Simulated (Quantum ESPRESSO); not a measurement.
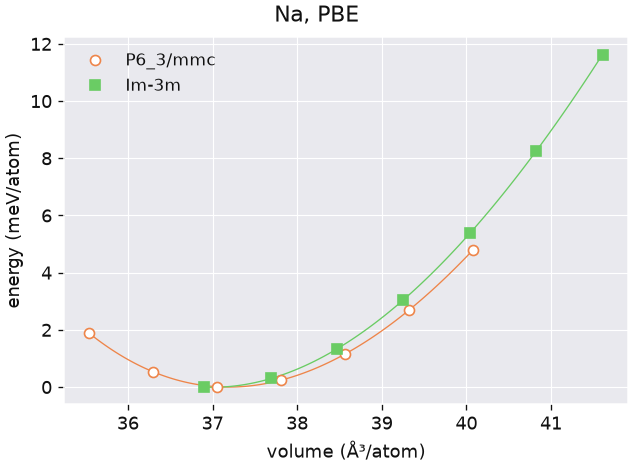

The picture above shows the energy against volume, with one curve for each structure, for Na. Each energy curve has its own zero, so the curves don't rank the structures.

Calculation (Quantum ESPRESSO 7.5): plane-wave DFT, no spin polarisation; energies at scaled volumes of the given cell, shape and fractions fixed, counted from the fit's minimum, third-order Birch-Murnaghan fit. Level: PBE.

occupations Fermi–Dirac; smearing width 0.05 eV; potentials SSSP 1.3 efficiency PBE; wave cutoff 748.3 eV; density cutoff 5987 eV.

Settings that differ: P6_3/mmc: k mesh 8×8×5; Im-3m: k mesh 9×9×9.

### Order the curves by fitted equilibrium volume, smallest first.

Im-3m 36.998, P6_3/mmc 37.190 Å³/atom.

Caveats: the fit and the printed pressures may not fully agree, or the minimum may lie near the end of the range (Im-3m); the atomic fractions, and in a volume scan the shape, are frozen while scaling, which makes layered, chain and framework solids too stiff.

The computed values:

P6_3/mmc:
```tsv
volume (Å³/atom)	energy (meV/atom)
35.54	1.87
36.30	0.53
37.06	0.01
37.81	0.24
38.57	1.16
39.33	2.70
40.08	4.80
```

Im-3m:
```tsv
volume (Å³/atom)	energy (meV/atom)
36.90	0.01
37.69	0.30
38.47	1.34
39.26	3.05
40.04	5.37
40.83	8.25
41.61	11.62
```

Of two timed runs behind this (PBE equation of state), the shorter took 66 s of wall time and the longer 3.4 min, on one thread of Arm Neoverse V1 or Arm Neoverse V2. Launch command: `OMP_NUM_THREADS=1 pw.x -in pw.in > pw.out`. The hosts were shared with other jobs.
